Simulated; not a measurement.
# Run report: LiFeAs, single-point calculation (part 2 of 2)

LiFeAs (P4/nmm, 12 atoms in the cell); DFT r2SCAN, scalar-relativistic, plane waves, PAW, spin-polarised; cutoff 500 eV, 8×8×4 k-mesh, Gaussian smearing of 0.05 eV, collinear spins. The structure derives from an entry of the Crystallography Open Database.

Geometry of the input (Å; fractional positions):
```
3.6849  0.0000  0.0000
0.0000  3.6849  0.0000
0.0000  0.0000  13.1768
Li 0.5000  0.0000  0.3271
Li 0.0000  0.5000  0.1729
Fe 0.0000  0.0000  0.0000
Fe 0.5000  0.5000  0.0000
As 0.5000  0.0000  0.1250
As 0.0000  0.5000  0.3750
Li 0.5000  0.0000  0.8271
Li 0.0000  0.5000  0.6729
Fe 0.0000  0.0000  0.5000
Fe 0.5000  0.5000  0.5000
As 0.5000  0.0000  0.6250
As 0.0000  0.5000  0.8750
```

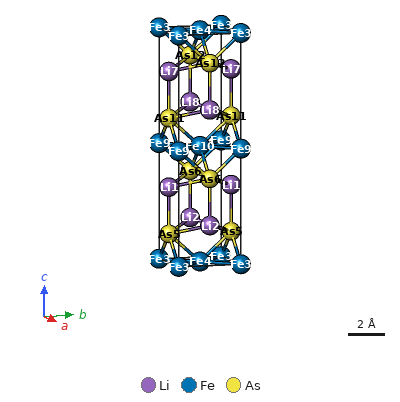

**Figure 1.** The structure as given in the input (ball-and-stick view of the cell of the calculation, seen slightly off an axis; atoms are numbered from 1 in the order of the input).

```
this state was not tested for a lower state beside it, because the mixer in use, unlike msr1, does not test its closes by its own steps (another_mixer; see scf.mixing.algorithm and scf.lower_state_search)
SCF converged after 20 iterations
Magnetization: 10.6667 μB (73.3333 up, 62.6667 down)
Absolute magnetization: 12.1106 μB (∫|ρ↑−ρ↓|, with the PAW one-centre terms)
Spin contamination: 0.6312 ħ² per cell (⟨S²⟩ above its minimum at these occupations)
Per-site moments (μB) at R_I (Å): [(-0.0072353061738746, 1.0985238630717356), (-0.007235306173874325, 1.0985238630717356), (2.7494548314759744, 1.0192771396255658), (2.749454831475971, 1.0192771396255658), (-0.05946329338707205, 1.0192771396255658), (-0.05946329338707189, 1.0192771396255658), (-0.007235306173874847, 1.098523863071736), (-0.007235306173874686, 1.098523863071735), (2.7494548314759735, 1.0192771396255655), (2.7494548314759713, 1.0192771396255655), (-0.059463293387072284, 1.0192771396255655), (-0.05946329338707185, 1.0192771396255658)]
Free energy (F): -38227.857376 eV
Harris-Foulkes:  -38227.857376 eV  (|F-HF|=1.74e-8)
Internal energy: -38227.850191 eV  (E = F + TS)
E sigma→0 (E₀):  -38227.853784 eV
Entropy (-TS):   -0.007186 eV (-0.599 meV/atom)
Fermi energy:    10.413068 eV
--- Per-component energies (eV) ---
  E_band       = -2677.970689
  E_kinetic    = 1898.338928
  E_local      = -22506.918127  (includes V_loc(G=0)·N_el)
  E_nonlocal   = -1912.148952
  E_hartree    = 10660.739250
  E_xc         = -791.937498
  E_vxc        = -1069.915407  (∫ρ·V_xc dr)
  E_paw        = -12999.731248  (= ΣΔE_a)
  E_vpaw       = -478.440265  (= ΣTr[D̂ρ^β])
  E_aug_tail   = 0.000673  (compensation charges beyond the density's cutoff)
  E_vtau       = 69.630851  (kinetic-family band-sum trace: ∫τ·v_τ [+ j·A + Jᵃ·Aᵃ] dr)
  E_ewald      = -12569.205686
  E_core_change = -6.987531  (= ΣΔE_core)
  E_smearing   = -0.007186  (= −TS)
  E_closure    = -0.000000  (closes the sum)
  Σ components = -38227.857376   (vs F -38227.857376, Δ=0.00e0)
--- Forces (eV/Å), atoms counted from 1 ---
  atom   1  Li     0.00000000    -0.00000000    -0.00120722
  atom   2  Li     0.00000000    -0.00000000     0.00120722
  atom   3  Fe     0.00000000     0.00000000    -0.00000000
  atom   4  Fe     0.00000000     0.00000000     0.00000000
  atom   5  As    -0.00000000     0.00000000     0.00040015
  atom   6  As    -0.00000000    -0.00000000    -0.00040015
  atom   7  Li     0.00000000    -0.00000000    -0.00120722
  atom   8  Li     0.00000000    -0.00000000     0.00120722
  atom   9  Fe     0.00000000     0.00000000     0.00000000
  atom  10  Fe     0.00000000     0.00000000     0.00000000
  atom  11  As    -0.00000000     0.00000000     0.00040015
  atom  12  As    -0.00000000    -0.00000000    -0.00040015
  max |Σ_I F_I| component: 8.28e-17 eV/Å
--- Stress (GPa, compression-positive) ---
       -0.220366       0.000000       0.000000
       -0.000000      -0.220366       0.000000
        0.000000       0.000000       0.135002
  P = ⅓ Tr σ = -0.1019 GPa (-1.019 kbar)
--- Band table (eV; the first three rows and the last of 90) ---
  k-point 0 ↑: bands = ["-82.0471", "-82.0471", "-82.0152", "-82.0152", "-46.8022", "-46.8022", "-46.8022", "-46.8022", "-46.7574", "-46.7574", "-46.7254", "-46.7254", "-46.6632", "-46.6632", "-46.6632", "-46.6632", "-37.0216", "-37.0215", "-37.0162", "-37.0161", "-25.5113", "-25.5112", "-25.5101", "-25.5100", "-25.5015", "-25.5014", "-25.5012", "-25.5011", "-25.4845", "-25.4845", "-25.4842", "-25.4842", "-25.4840", "-25.4840", "-25.4838", "-25.4838", "-25.4680", "-25.4679", "-25.4677", "-25.4676", "-2.3586", "-2.1349", "-1.4719", "-1.1021", "4.1754", "4.7459", "5.0694", "5.1126", "5.8554", "5.8554", "5.8994", "5.8994", "6.2588", "6.2589", "7.2421", "7.5208", "7.5208", "7.5568", "7.5568", "7.6865", "7.6974", "8.1053", "8.1437", "8.1437", "8.2446", "9.3350", "9.3350", "9.3947", "9.3947", "9.6904", "9.6904", "10.5482", "11.4160", "11.4160", "12.1976", "12.1976", "13.7305", "15.1943", "15.1985", "15.2724", "15.3852", "15.6056", "16.3476", "16.3652", "16.5230", "16.5230", "17.4515", "18.2891"]
  k-point 1 ↑: bands = ["-82.0471", "-82.0471", "-82.0152", "-82.0152", "-46.8022", "-46.8022", "-46.8022", "-46.8022", "-46.7574", "-46.7574", "-46.7254", "-46.7254", "-46.6632", "-46.6632", "-46.6632", "-46.6632", "-37.0216", "-37.0215", "-37.0162", "-37.0161", "-25.5113", "-25.5112", "-25.5101", "-25.5100", "-25.5015", "-25.5014", "-25.5012", "-25.5011", "-25.4845", "-25.4845", "-25.4843", "-25.4843", "-25.4840", "-25.4840", "-25.4838", "-25.4838", "-25.4680", "-25.4679", "-25.4677", "-25.4676", "-2.3338", "-2.1798", "-1.4067", "-1.1495", "4.2521", "4.6512", "5.0835", "5.1100", "5.8616", "5.8616", "5.8928", "5.8928", "6.2588", "6.2589", "7.2840", "7.5265", "7.5265", "7.5519", "7.5519", "7.6881", "7.6958", "7.7053", "8.1437", "8.1437", "8.8208", "9.3771", "9.3771", "9.3947", "9.3947", "9.6247", "9.6247", "10.2389", "11.5350", "11.5350", "12.0819", "12.0819", "13.9969", "14.9753", "15.2585", "15.2725", "15.4151", "15.5707", "16.3511", "16.3633", "16.7179", "16.7179", "17.4750", "17.8825"]
  k-point 2 ↑: bands = ["-82.0471", "-82.0471", "-82.0152", "-82.0152", "-46.8022", "-46.8022", "-46.8022", "-46.8022", "-46.7574", "-46.7574", "-46.7254", "-46.7254", "-46.6632", "-46.6632", "-46.6632", "-46.6632", "-37.0215", "-37.0215", "-37.0162", "-37.0162", "-25.5113", "-25.5113", "-25.5101", "-25.5101", "-25.5014", "-25.5014", "-25.5012", "-25.5012", "-25.4844", "-25.4844", "-25.4844", "-25.4844", "-25.4839", "-25.4839", "-25.4839", "-25.4839", "-25.4679", "-25.4679", "-25.4676", "-25.4676", "-2.2658", "-2.2658", "-1.2703", "-1.2703", "4.4441", "4.4441", "5.1010", "5.1010", "5.8770", "5.8770", "5.8770", "5.8770", "6.2588", "6.2588", "7.4249", "7.4249", "7.5396", "7.5396", "7.5396", "7.5396", "7.6919", "7.6919", "8.1437", "8.1437", "9.3947", "9.3947", "9.4897", "9.4897", "9.4897", "9.4897", "9.5598", "9.5598", "11.8097", "11.8097", "11.8097", "11.8097", "14.5284", "14.5284", "15.2709", "15.2709", "15.4904", "15.4904", "16.3579", "16.3579", "17.2281", "17.2281", "17.2281", "17.2281"]
  k-point 44 ↓: bands = ["-77.9030", "-77.9030", "-77.9030", "-77.9030", "-42.7324", "-42.7324", "-42.7324", "-42.7324", "-42.7169", "-42.7169", "-42.7169", "-42.7169", "-42.5180", "-42.5180", "-42.5180", "-42.5180", "-37.0200", "-37.0200", "-37.0200", "-37.0200", "-25.5226", "-25.5226", "-25.5226", "-25.5226", "-25.5163", "-25.5163", "-25.5163", "-25.5163", "-25.4932", "-25.4932", "-25.4932", "-25.4932", "-25.4912", "-25.4912", "-25.4912", "-25.4912", "-25.4728", "-25.4728", "-25.4728", "-25.4728", "-0.3795", "-0.3795", "-0.3795", "-0.3795", "5.1276", "5.1276", "5.1276", "5.1276", "6.7728", "6.7728", "6.7728", "6.7728", "7.7737", "7.7737", "7.7737", "7.7737", "8.9529", "8.9529", "8.9529", "8.9529", "9.1645", "9.1645", "9.1645", "9.1645", "11.7757", "11.7757", "11.7757", "11.7757", "11.9177", "11.9177", "11.9177", "11.9177", "12.4352", "12.4352", "12.4352", "12.4352", "15.1355", "15.1355", "15.1355", "15.1355", "15.5362", "15.5362", "15.5362", "15.5362", "18.4774", "18.4774", "18.4774", "18.4774"]
--- Löwdin populations: 12 sites ---
  site symbol       q [e]    m [muB]
     0     Li      2.3964    -0.0169
     1     Li      2.3964    -0.0169
     2     Fe     15.4106     2.7655
     3     Fe     15.4106     2.7655
     4     As     15.8795    -0.0252
     5     As     15.8795    -0.0252
     6     Li      2.3964    -0.0169
     7     Li      2.3964    -0.0169
     8     Fe     15.4106     2.7655
     9     Fe     15.4106     2.7655
    10     As     15.8795    -0.0252
    11     As     15.8795    -0.0252
  spilling = 0.009220 (of n_electrons = 136.000000)
```

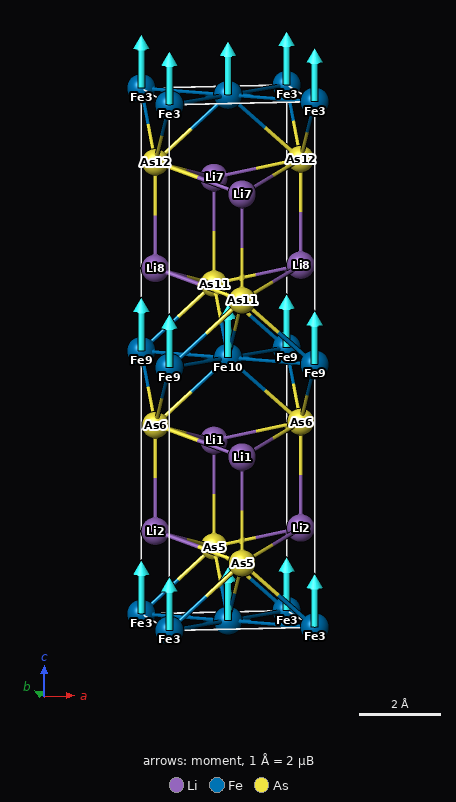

**Figure 2.** Magnetic moments of the sites as teal arrows (ball-and-stick view of the cell of the calculation, seen slightly off an axis; atoms are numbered from 1 in the order of the input); small moments hardly show. The run is collinear, so the axis drawn is arbitrary. Site moments: all 4 Fe atoms (2.75 μB); all 4 As atoms (−0.06 μB). They are counted near the atoms and needn't add up to the moment of the cell.

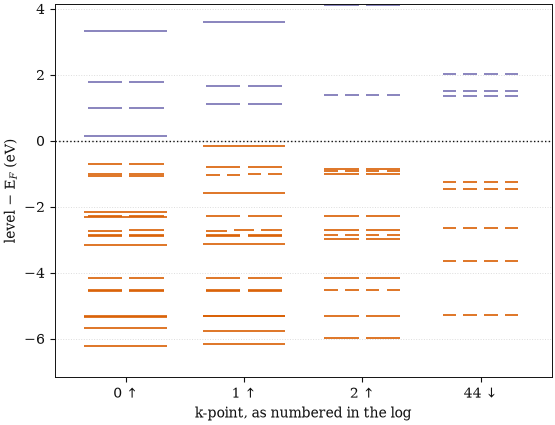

**Figure 3.** Kohn–Sham levels near the Fermi level (dotted) at the few k-points that the log prints; levels within 0.02 eV of each other stand side by side. The system is metallic on the full mesh.

Cost: the r2SCAN single point behind this (12 atoms in its input) needed 2.6 min of wall time on 2 threads of Arm Neoverse V2, with a peak memory of 1.6 GiB. Launch command: `dft run input.yaml --threads 2 --pin off --max-ram 5120MiB --backend cpu --events-out ev --progress --plain --runs-dir out`. The host was shared, and the program was a development build.
